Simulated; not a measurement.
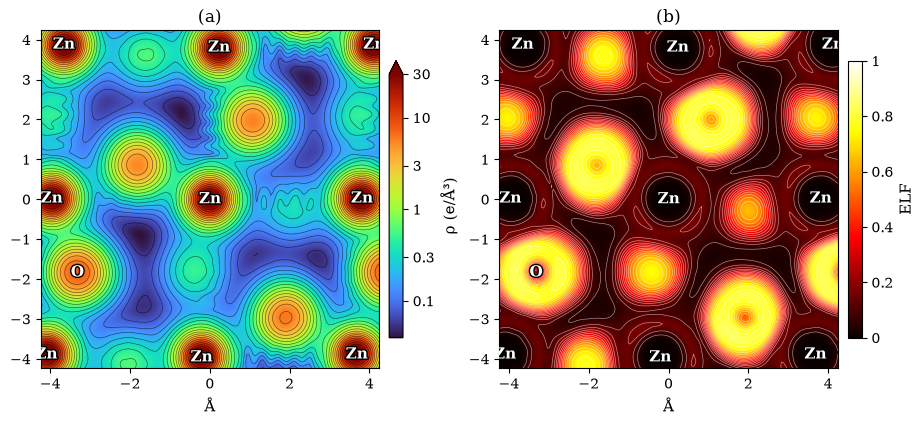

*SrZn8Sn7O24 (cell with a defect). (a) valence charge density (pseudo); (b) ELF on the (001) plane of the calculation cell.*

All numbers below come from DFT PBE, scalar-relativistic, plane waves, PAW.

In a PAW calculation such maps are meaningful between the atoms, not at the nuclei.

Input

```
crystal:
  lattice:
    - [-5.3422875542, -3.0843711575, 4.7366376234]
    - [5.3422875542, -3.0843711575, 4.7366376234]
    - [0.0, 6.168742315, 4.7366376234]
  atoms:
    - { symbol: Zn, position: [0.2833957693, 0.2833957693, 0.2833957693] }
    - { symbol: Zn, position: [0.7833957693, 0.7833957693, 0.2833957693] }
    - { symbol: Zn, position: [0.7833957693, 0.2833957693, 0.7833957693] }
    - { symbol: Zn, position: [0.2833957693, 0.7833957693, 0.7833957693] }
    - { symbol: Zn, position: [0.7833957693, 0.7833957693, 0.7833957693] }
    - { symbol: Zn, position: [0.2833957693, 0.2833957693, 0.7833957693] }
    - { symbol: Zn, position: [0.2833957693, 0.7833957693, 0.2833957693] }
    - { symbol: Zn, position: [0.7833957693, 0.2833957693, 0.2833957693] }
    - { symbol: Sr, position: [0.0046673471, 0.0035074277, -0.0046322218] }
    - { symbol: Sn, position: [0.5018587139, 0.5018587139, 0.0018587139] }
    - { symbol: Sn, position: [0.5018587139, 0.0018587139, 0.5018587139] }
    - { symbol: Sn, position: [0.0018587139, 0.5018587139, 0.5018587139] }
    - { symbol: Sn, position: [0.5018587139, 0.5018587139, 0.5018587139] }
    - { symbol: Sn, position: [0.0018587139, 0.0018587139, 0.5018587139] }
    - { symbol: Sn, position: [0.0018587139, 0.5018587139, 0.0018587139] }
    - { symbol: Sn, position: [0.5018587139, 0.0018587139, 0.0018587139] }
    - { symbol: O, position: [0.4100215255, 0.7499832172, 0.5533397741] }
    - { symbol: O, position: [0.9100215255, 0.2499832172, 0.5533397741] }
    - { symbol: O, position: [0.9187781589, 0.7664038329, 0.0582638633] }
    - { symbol: O, position: [0.4100215255, 0.2499832172, 0.0533397741] }
    - { symbol: O, position: [0.5533397741, 0.4100215255, 0.7499832172] }
    - { symbol: O, position: [0.0544409551, 0.9141560616, 0.7431156493] }
    - { symbol: O, position: [0.0533397741, 0.4100215255, 0.2499832172] }
    - { symbol: O, position: [0.5533397741, 0.9100215255, 0.2499832172] }
    - { symbol: O, position: [0.7499832172, 0.5533397741, 0.4100215255] }
    - { symbol: O, position: [0.2499832172, 0.0533397741, 0.4100215255] }
    - { symbol: O, position: [0.2499832172, 0.5533397741, 0.9100215255] }
    - { symbol: O, position: [0.7528053668, 0.0543187695, 0.9182458594] }
    - { symbol: O, position: [0.5533397741, 0.2499832172, 0.4100215255] }
    - { symbol: O, position: [0.0533397741, 0.7499832172, 0.4100215255] }
    - { symbol: O, position: [0.0503724371, 0.2568333278, 0.9132297287] }
    - { symbol: O, position: [0.5533397741, 0.7499832172, 0.9100215255] }
    - { symbol: O, position: [0.2499832172, 0.4100215255, 0.5533397741] }
    - { symbol: O, position: [0.7499832172, 0.9100215255, 0.5533397741] }
    - { symbol: O, position: [0.7499832172, 0.4100215255, 0.0533397741] }
    - { symbol: O, position: [0.2557892206, 0.9177557414, 0.0382799469] }
    - { symbol: O, position: [0.4100215255, 0.5533397741, 0.2499832172] }
    - { symbol: O, position: [0.9122073335, 0.0569487998, 0.2553122291] }
    - { symbol: O, position: [0.9100215255, 0.5533397741, 0.7499832172] }
    - { symbol: O, position: [0.4100215255, 0.0533397741, 0.7499832172] }
  host:
    lattice:
      - [2.6711437771, 1.5421855788, 4.7366376234]
      - [-2.6711437771, 1.5421855788, 4.7366376234]
      - [0.0, -3.0843711575, 4.7366376234]
    atoms:
      - { symbol: Zn, position: [0.2833957693, 0.2833957693, 0.2833957693] }
      - { symbol: Zn, position: [0.7833957693, 0.7833957693, 0.7833957693] }
      - { symbol: Sn, position: [0.0018587139, 0.0018587139, 0.0018587139] }
      - { symbol: Sn, position: [0.5018587139, 0.5018587139, 0.5018587139] }
      - { symbol: O, position: [0.8933014658, 0.2133780824, 0.6066649687] }
      - { symbol: O, position: [0.6066649687, 0.8933014658, 0.2133780824] }
      - { symbol: O, position: [0.2133780824, 0.6066649687, 0.8933014658] }
      - { symbol: O, position: [0.1066649687, 0.7133780824, 0.3933014658] }
      - { symbol: O, position: [0.7133780824, 0.3933014658, 0.1066649687] }
      - { symbol: O, position: [0.3933014658, 0.1066649687, 0.7133780824] }
basis:
  ecutwfc: 420
  xc_grid: 2
kpoints:
  mp_grid: { grid: [2, 2, 2], shift: [0.5, 0.5, 0.5] }
hamiltonian:
  xc: pbe
scf:
  occupations: { method: gaussian, width: 0.01 }
output:
  forces: true
  stress: false
  eigenvalues: true
  charged_corrections:
    defect_position: [0.00185871, 0.00185871, 0.00185871]
    epsilon: [[14.5513, 0.0, 0.0], [0.0, 14.5513, 0.0], [0.0, 0.0, 26.5486]]
  write_density: true
  write_potential: true
  elf: true
  volumetric_format: npy
relax:
  adjacent_minimum: "off"
  f_tol: 0.025
  max_steps: 45
```

Command:

```sh
dft run input.yaml --threads 4 --pin off --max-ram 10240MiB --backend cpu --events-out ev --progress --plain --runs-dir out
```

The fields are those of the run's last geometry, not of the input's.

Describe what can be read from this map.

Answer. Atoms in the plane: Zn and O. Atoms just off the plane (O, 0.3 Å away) can leave unmarked features too. Zn–O (1.96 Å): the density is about 0.61 e/Å³ at the midpoint; the ELF peaks at about 0.85 in the valence shell of O, 0.6 Å from its nucleus, and is about 0.25 at the midpoint: no shared electron pair shows on this line. Between the atoms the lowest density in this plane is 0.04 e/Å³.

Does the calculation make it a metal, or give it a gap?

Answer. It has no gap at the Fermi level in this calculation.

Timing: the PBE relaxation behind this (40 atoms in its input) took 2.4 min on 4 threads of Intel Xeon 6975P-C (Granite Rapids), with a peak memory of 2.2 GiB. The machine was shared with other jobs. The program was a development build.
